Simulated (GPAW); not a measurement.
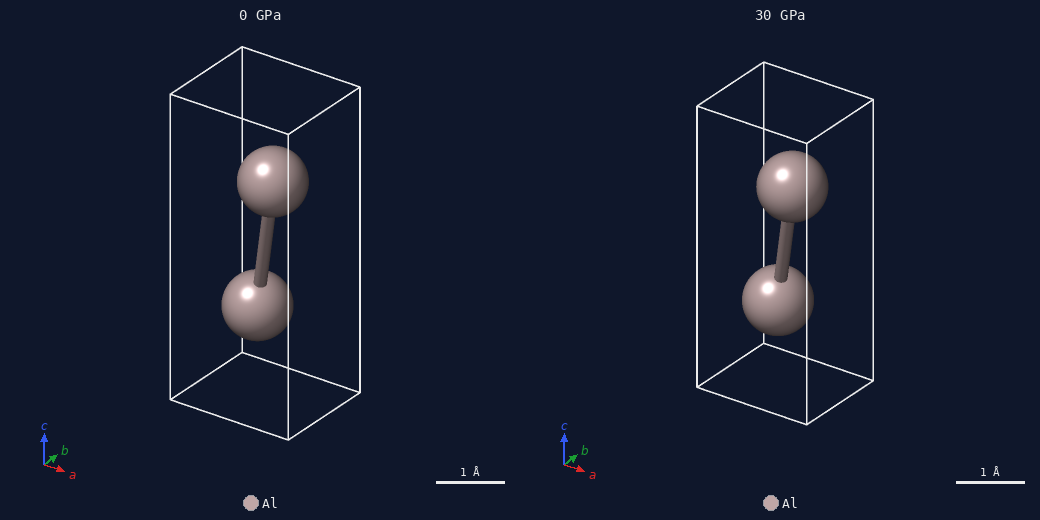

Al, hexagonal close-packed (Mg type), space group P6₃/mmc (No. 194), relaxed (cell and atoms) under a series of hydrostatic pressures; the conventional cell is drawn at the lowest and the highest, to one scale (sticks follow a distance rule). The start was a structure listed in the Materials Project. This isn't the form of Al at room conditions, which is fcc.

Alike in all runs: GPAW 26.7.0; functional PBEsol; potentials PAW data sets generated in the run's folder for this functional; cutoff 600 eV; k mesh 11 × 11 × 6 on the run's cell of 2 atoms; occupations fermi-dirac, width 0.05 eV; no spin polarisation; no spin-orbit coupling.

| pressure (GPa) | volume (Å³/atom) | a (Å) | c (Å) |
| --- | --- | --- | --- |
| 0.0 | 16.340 | 2.835 | 4.694 |
| 2.0 | 15.967 | 2.815 | 4.653 |
| 5.0 | ? | ? | ? |
| 9.8 | 14.820 | 2.747 | 4.537 |
| 20.0 | 13.766 | 2.683 | 4.417 |
| 30.0 | 12.994 | 2.636 | 4.319 |

What equation of state do the given rows imply, and what volume does it predict for the missing row?

The fit gives V0 = 16.34 Å³/atom, B0 = 82 GPa and B0′ = 4.0, which puts the volume at 5.0 GPa at 15.48 Å³/atom. The run gave volume 15.477 Å³/atom; a 2.786 Å; c 4.605 Å.

Which axis yields most up to 30 GPa?

The axes shrink nearly alike: a −7.0 %, c −8.0 %, against −20.5 % in volume.

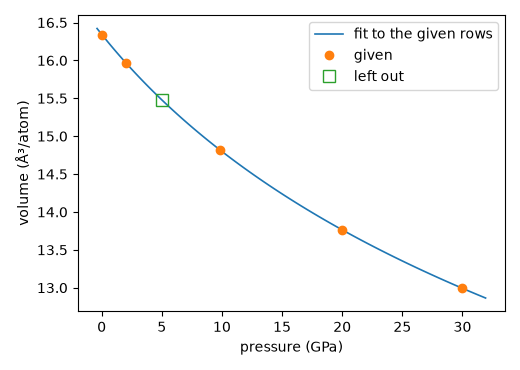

Volume against pressure, with the fit. The structure was kept in its own symmetry, so a change to another phase within this range wouldn't be seen.

Caveat: the grids may change between steps.

Run times: 6 timed runs behind this (PBEsol cell relaxation; inputs of 2 atoms) took 49 to 60 s of wall time each (median 55 s), on one thread of Arm Neoverse V2. The hosts were shared with other jobs, which can slow a run.
